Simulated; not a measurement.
**Band-structure calculation, with input and output: Cu6Sn5 (part 2 of 2)**

The same run, continued: Cu6Sn5 (22 atoms in the cell); DFT PBEsol, scalar-relativistic, plane waves, PAW, no spin polarisation; cutoff 420 eV, 6×6×4 k-mesh, Gaussian smearing of 0.1 eV. The structure derives from an entry of the Crystallography Open Database.

Output, continued:
```
  k-point 2: bands = ["-98.9050", "-98.9050", "-98.7811", "-98.7811", "-98.7810", "-98.7810", "-98.7412", "-98.7412", "-98.7383", "-98.7383", "-98.5728", "-98.5728", "-56.4421", "-56.4421", "-56.4378", "-56.4378", "-56.4219", "-56.4219", "-56.3185", "-56.3185", "-56.3180", "-56.3180", "-56.3139", "-56.3139", "-56.3137", "-56.3137", "-56.2919", "-56.2919", "-56.2868", "-56.2868", "-56.2798", "-56.2798", "-56.2779", "-56.2779", "-56.2738", "-56.2738", "-56.2716", "-56.2716", "-56.2543", "-56.2543",
      "-56.2244", "-56.2244", "-56.1277", "-56.1277", "-56.0880", "-56.0880", "-56.0829", "-56.0829", "-7.3747", "-7.3747", "-7.3383", "-7.3383", "-7.3238", "-7.3238", "-7.3158", "-7.3158", "-7.3099", "-7.3099", "-7.3067", "-7.3067", "-7.2920", "-7.2920", "-7.2884", "-7.2884", "-7.2782", "-7.2782", "-7.2757", "-7.2757", "-7.2651", "-7.2651", "-7.2585", "-7.2585", "-7.2561", "-7.2561", "-7.2329", "-7.2329", "-7.2297", "-7.2297", "-7.2275", "-7.2275",
      "-7.1960", "-7.1960", "-7.1935", "-7.1935", "-7.1822", "-7.1822", "-7.1773", "-7.1773", "-7.1716", "-7.1716", "-7.1665", "-7.1665", "-7.1605", "-7.1605", "-7.1573", "-7.1573", "-7.1389", "-7.1389", "3.1369", "3.1369", "5.9810", "5.9810", "6.1498", "6.1498", "6.4410", "6.4410", "7.3620", "7.3620", "8.0465", "8.0465", "8.2547", "8.2547", "9.0501", "9.0501", "9.1750", "9.1750", "9.4276", "9.4276", "9.6156", "9.6156",
      "9.6635", "9.6635", "9.8461", "9.8461", "9.9502", "9.9502", "10.1344", "10.1344", "10.1515", "10.1515", "10.1763", "10.1763", "10.2902", "10.2902", "10.3249", "10.3249", "10.4396", "10.4396", "10.4568", "10.4568", "10.5160", "10.5160", "10.5900", "10.5900", "10.7019", "10.7019", "10.7845", "10.7845", "10.8096", "10.8096", "10.8544", "10.8544", "10.8852", "10.8852", "10.9373", "10.9373", "11.0148", "11.0148", "11.0400", "11.0400",
      "11.1771", "11.1771", "11.2207", "11.2207", "11.2914", "11.2914", "11.3586", "11.3586", "11.3692", "11.3692", "11.4774", "11.4774", "11.4880", "11.4880", "12.1190", "12.1190", "12.4935", "12.4935", "12.7527", "12.7527", "12.9907", "12.9907", "13.3916", "13.3916", "14.1701", "14.1701", "15.4164", "15.4164", "15.9340", "15.9340", "16.6030", "16.6030", "17.3617", "17.3617", "17.6604", "17.6604", "18.3475", "18.3475", "18.6650", "18.6650",
      "19.2428", "19.2428", "19.4260", "19.4260", "19.5914", "19.5914", "20.3165", "20.3165", "20.4058", "20.4058", "20.4944", "20.4944", "20.7463", "20.7463", "21.0356", "21.0356", "21.3113", "21.3113", "21.4865", "21.4865", "21.8278", "21.8278", "22.1535", "22.1535", "22.2227", "22.2227", "22.6782", "22.6782", "24.1112", "24.1112", "24.5148", "24.5148", "24.5744", "24.5744", "24.7440", "24.7440", "25.0701", "25.0701", "25.1578"]
  k-point 46: bands = ["-98.9050", "-98.9050", "-98.7811", "-98.7811", "-98.7810", "-98.7810", "-98.7412", "-98.7412", "-98.7383", "-98.7383", "-98.5728", "-98.5728", "-56.4422", "-56.4422", "-56.4379", "-56.4379", "-56.4219", "-56.4219", "-56.3185", "-56.3185", "-56.3180", "-56.3180", "-56.3140", "-56.3140", "-56.3137", "-56.3137", "-56.2914", "-56.2914", "-56.2866", "-56.2866", "-56.2799", "-56.2799", "-56.2779", "-56.2779", "-56.2739", "-56.2739", "-56.2716", "-56.2716", "-56.2545", "-56.2545",
      "-56.2244", "-56.2244", "-56.1277", "-56.1277", "-56.0880", "-56.0880", "-56.0829", "-56.0829", "-7.3703", "-7.3703", "-7.3365", "-7.3365", "-7.3271", "-7.3271", "-7.3179", "-7.3179", "-7.3107", "-7.3107", "-7.3075", "-7.3075", "-7.3041", "-7.3041", "-7.2925", "-7.2925", "-7.2873", "-7.2873", "-7.2740", "-7.2740", "-7.2665", "-7.2665", "-7.2521", "-7.2521", "-7.2474", "-7.2474", "-7.2393", "-7.2393", "-7.2386", "-7.2386", "-7.2249", "-7.2249",
      "-7.1960", "-7.1960", "-7.1949", "-7.1949", "-7.1815", "-7.1815", "-7.1686", "-7.1686", "-7.1677", "-7.1677", "-7.1628", "-7.1628", "-7.1575", "-7.1575", "-7.1548", "-7.1548", "-7.1351", "-7.1351", "4.2271", "4.2271", "4.6106", "4.6106", "5.5718", "5.5718", "6.0827", "6.0827", "6.5389", "6.5389", "8.0787", "8.0787", "8.8767", "8.8767", "9.1479", "9.1479", "9.4602", "9.4602", "9.7086", "9.7086", "9.8188", "9.8188",
      "9.8554", "9.8554", "9.9278", "9.9278", "9.9608", "9.9608", "10.1078", "10.1078", "10.1676", "10.1676", "10.2636", "10.2636", "10.3236", "10.3236", "10.4132", "10.4132", "10.4735", "10.4735", "10.5525", "10.5525", "10.5967", "10.5967", "10.6484", "10.6484", "10.7432", "10.7432", "10.7552", "10.7552", "10.7929", "10.7929", "10.8238", "10.8238", "10.9528", "10.9528", "10.9807", "10.9807", "11.0018", "11.0018", "11.1223", "11.1223",
      "11.2120", "11.2120", "11.2225", "11.2225", "11.3367", "11.3367", "11.3728", "11.3728", "11.4183", "11.4183", "11.6931", "11.6931", "11.9829", "11.9829", "12.1703", "12.1703", "12.6008", "12.6008", "13.2976", "13.2976", "13.6498", "13.6498", "14.5460", "14.5460", "14.7202", "14.7202", "15.7111", "15.7111", "15.8136", "15.8136", "16.0179", "16.0179", "16.3033", "16.3033", "16.4053", "16.4053", "17.7354", "17.7354", "17.9674", "17.9674",
      "18.1812", "18.1812", "18.3246", "18.3246", "18.6738", "18.6738", "18.7526", "18.7526", "19.0316", "19.0316", "19.9751", "19.9751", "20.1394", "20.1394", "20.4541", "20.4541", "21.0676", "21.0676", "21.4767", "21.4767", "21.7903", "21.7903", "22.0980", "22.0980", "22.6294", "22.6294", "23.6070", "23.6070", "23.9743", "23.9743", "24.4978", "24.4978", "25.1683", "25.1683", "25.9623", "25.9623", "26.5047", "26.5047", "27.1077"]
--- Löwdin populations: 22 sites ---
  site symbol       q [e]
     0     Cu     18.4633
     1     Cu     18.4633
     2     Cu     18.4633
     3     Cu     18.4633
     4     Cu     18.4563
     5     Cu     18.4563
     6     Cu     18.4563
     7     Cu     18.4563
     8     Cu     18.4904
     9     Cu     18.4904
    10     Cu     18.4415
    11     Cu     18.4415
    12     Sn     14.4421
    13     Sn     14.4421
    14     Sn     14.4421
    15     Sn     14.4421
    16     Sn     14.4719
    17     Sn     14.4719
    18     Sn     14.4719
    19     Sn     14.4719
    20     Sn     14.4241
    21     Sn     14.4241
  spilling = 0.005308 (of n_electrons = 368.000000)
```

File populations.tsv:
```
# site	symbol	l	j	q
# orbitals = lowdin
# n_electrons = 368.000000
# spilling = 0.005308
0	Cu	0_3S	-	1.992810
0	Cu	0_4S	-	0.730908
0	Cu	1_3P	-	5.997778
0	Cu	2_3D	-	9.741825
1	Cu	0_3S	-	1.992810
1	Cu	0_4S	-	0.730908
1	Cu	1_3P	-	5.997778
1	Cu	2_3D	-	9.741825
2	Cu	0_3S	-	1.992810
2	Cu	0_4S	-	0.730908
2	Cu	1_3P	-	5.997778
2	Cu	2_3D	-	9.741825
3	Cu	0_3S	-	1.992810
3	Cu	0_4S	-	0.730908
3	Cu	1_3P	-	5.997778
3	Cu	2_3D	-	9.741825
4	Cu	0_3S	-	1.992699
4	Cu	0_4S	-	0.730899
4	Cu	1_3P	-	5.997835
4	Cu	2_3D	-	9.734900
5	Cu	0_3S	-	1.992699
5	Cu	0_4S	-	0.730899
5	Cu	1_3P	-	5.997835
5	Cu	2_3D	-	9.734900
6	Cu	0_3S	-	1.992699
6	Cu	0_4S	-	0.730899
6	Cu	1_3P	-	5.997835
6	Cu	2_3D	-	9.734900
7	Cu	0_3S	-	1.992699
7	Cu	0_4S	-	0.730899
7	Cu	1_3P	-	5.997835
7	Cu	2_3D	-	9.734900
8	Cu	0_3S	-	1.993721
8	Cu	0_4S	-	0.744792
8	Cu	1_3P	-	5.998067
8	Cu	2_3D	-	9.753775
9	Cu	0_3S	-	1.993721
9	Cu	0_4S	-	0.744792
9	Cu	1_3P	-	5.998067
9	Cu	2_3D	-	9.753775
10	Cu	0_3S	-	1.992563
10	Cu	0_4S	-	0.707046
10	Cu	1_3P	-	5.997778
10	Cu	2_3D	-	9.744067
11	Cu	0_3S	-	1.992563
11	Cu	0_4S	-	0.707046
11	Cu	1_3P	-	5.997778
11	Cu	2_3D	-	9.744067
12	Sn	0_5S	-	1.614303
12	Sn	1_5P	-	2.833202
12	Sn	2_4D	-	9.994621
13	Sn	0_5S	-	1.614303
13	Sn	1_5P	-	2.833202
13	Sn	2_4D	-	9.994621
14	Sn	0_5S	-	1.614303
14	Sn	1_5P	-	2.833202
14	Sn	2_4D	-	9.994621
15	Sn	0_5S	-	1.614303
15	Sn	1_5P	-	2.833202
15	Sn	2_4D	-	9.994621
16	Sn	0_5S	-	1.624278
16	Sn	1_5P	-	2.853004
16	Sn	2_4D	-	9.994666
17	Sn	0_5S	-	1.624278
17	Sn	1_5P	-	2.853004
17	Sn	2_4D	-	9.994666
18	Sn	0_5S	-	1.624278
18	Sn	1_5P	-	2.853004
18	Sn	2_4D	-	9.994666
19	Sn	0_5S	-	1.624278
19	Sn	1_5P	-	2.853004
19	Sn	2_4D	-	9.994666
20	Sn	0_5S	-	1.608819
20	Sn	1_5P	-	2.820808
20	Sn	2_4D	-	9.994454
21	Sn	0_5S	-	1.608819
21	Sn	1_5P	-	2.820808
21	Sn	2_4D	-	9.994454
```

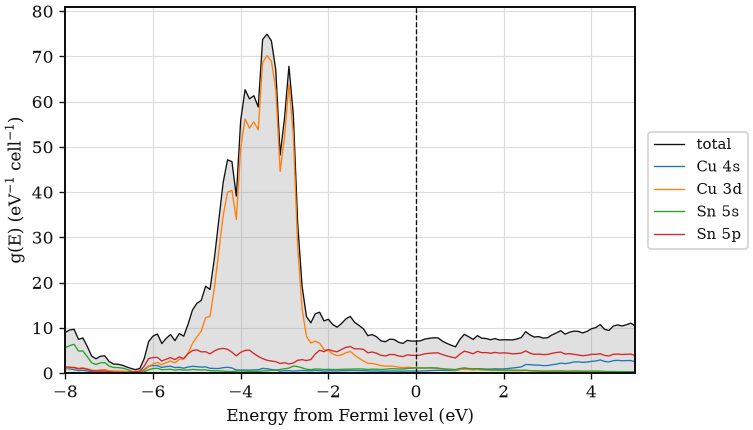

Fig. 1: Density of states (projected on Löwdin-orthogonalised atomic shells), with energies from the Fermi level. There are states at the Fermi level: a metal at this level of theory.

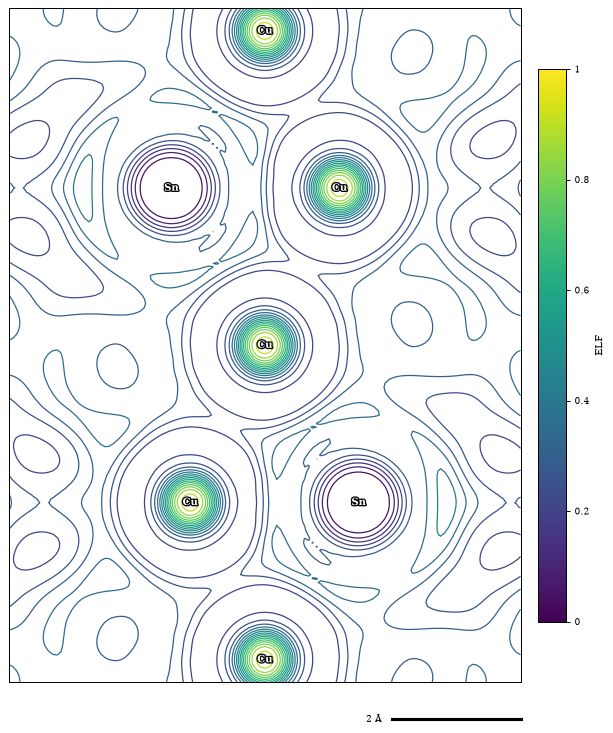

Fig. 2: Electron localisation function on the (100) plane of the conventional cell. The section cuts through Cu and Sn sites. Cu–Cu (2.70 Å): the ELF is about 0.25 at the midpoint (no localised pair between them). The strong features right at Cu lie inside the PAW spheres (semicore, d or f shells) and say nothing about bonding. The plotted fields are those of the smooth pseudo-waves, so they aren't physical inside the PAW spheres.

The run was set up as follows.

Input file:
```yaml
crystal:
  lattice:
    - [5.4637910881, -3.6221294822, 0.0170472447]
    - [5.4637910881, 3.6221294822, 0.0170472447]
    - [-1.4629872029, 0.0, 9.6537501103]
  atoms:
    - { symbol: Cu, position: [0.6289805427, 0.5738764932, 0.2038254213] }
    - { symbol: Cu, position: [0.4261235068, 0.3710194573, 0.2961745787] }
    - { symbol: Cu, position: [0.3710194573, 0.4261235068, 0.7961745787] }
    - { symbol: Cu, position: [0.5738764932, 0.6289805427, 0.7038254213] }
    - { symbol: Cu, position: [0.8018985235, 0.8113938746, 0.6098504206] }
    - { symbol: Cu, position: [0.1886061254, 0.1981014765, 0.8901495794] }
    - { symbol: Cu, position: [0.1981014765, 0.1886061254, 0.3901495794] }
    - { symbol: Cu, position: [0.8113938746, 0.8018985235, 0.1098504206] }
    - { symbol: Cu, position: [0.0, 0.0, 0.0] }
    - { symbol: Cu, position: [0.0, 0.0, 0.5] }
    - { symbol: Cu, position: [0.8398967437, 0.1601032563, 0.25] }
    - { symbol: Cu, position: [0.1601032563, 0.8398967437, 0.75] }
    - { symbol: Sn, position: [0.2292886483, 0.5543575385, 0.5286308242] }
    - { symbol: Sn, position: [0.4456424615, 0.7707113517, 0.9713691758] }
    - { symbol: Sn, position: [0.7707113517, 0.4456424615, 0.4713691758] }
    - { symbol: Sn, position: [0.5543575385, 0.2292886483, 0.0286308242] }
    - { symbol: Sn, position: [0.6314469894, 0.9413702387, 0.3575025428] }
    - { symbol: Sn, position: [0.0586297613, 0.3685530106, 0.1424974572] }
    - { symbol: Sn, position: [0.3685530106, 0.0586297613, 0.6424974572] }
    - { symbol: Sn, position: [0.9413702387, 0.6314469894, 0.8575025428] }
    - { symbol: Sn, position: [0.2006705002, 0.7993294998, 0.25] }
    - { symbol: Sn, position: [0.7993294998, 0.2006705002, 0.75] }
basis:
  ecutwfc: 420
kpoints:
  mp_grid: { grid: [6, 6, 4] }
  band_path:
    path:
      - [[0.0, 0.0, 0.0], [-0.36228725, 0.36228725, 0.0]]
      - [[-0.63771275, -0.36228725, 0.0], [-0.5, -0.5, 0.0], [0.0, 0.0, 0.0], [-0.5, -0.5, 0.5], [-0.65615471, -0.34384529, 0.5]]
      - [[-0.34384529, 0.34384529, 0.5], [0.0, 0.0, 0.5], [0.0, 0.0, 0.0]]
      - [[-0.5, 0.0, 0.5], [0.0, 0.0, 0.0], [-0.5, 0.0, 0.0]]
    npoints: 10
hamiltonian:
  xc: pbesol
scf:
  occupations: { method: gaussian, width: 0.1 }
  n_extra_bands: 55
output:
  forces: true
  stress: true
  eigenvalues: true
  populations: true
  dos: { projected: true, de: 0.02, nscf_kmesh: { grid: [9, 9, 6] } }
  bader: false
  write_density: true
  write_potential: true
  elf: true
  volumetric_format: npy
```

Launch command:
```bash
dft run input.yaml --threads 4 --pin off --max-ram 10240MiB --backend cpu --events-out ev --progress --plain --runs-dir out
```

Results in brief:

| quantity | value |
| --- | --- |
| outcome | converged |
| space group (tolerance 0.01 Å) | C2/c (15) |
| electrons treated | 368 |
| free energy | −138564.0519 eV |
| Fermi energy | 14.210 eV |
| gap on the k-point mesh | none (metallic) |
| pressure | 0.00 GPa |
| largest force (length of the vector) | 0.001 eV/Å |
| hardware | 4 threads of Intel Xeon @ 2.50GHz (Skylake/Cascade Lake), 192 GiB of memory available, shared host |
| wall time | 8.7 min (CPU time 34 min) |
| peak memory | 7.3 GiB |
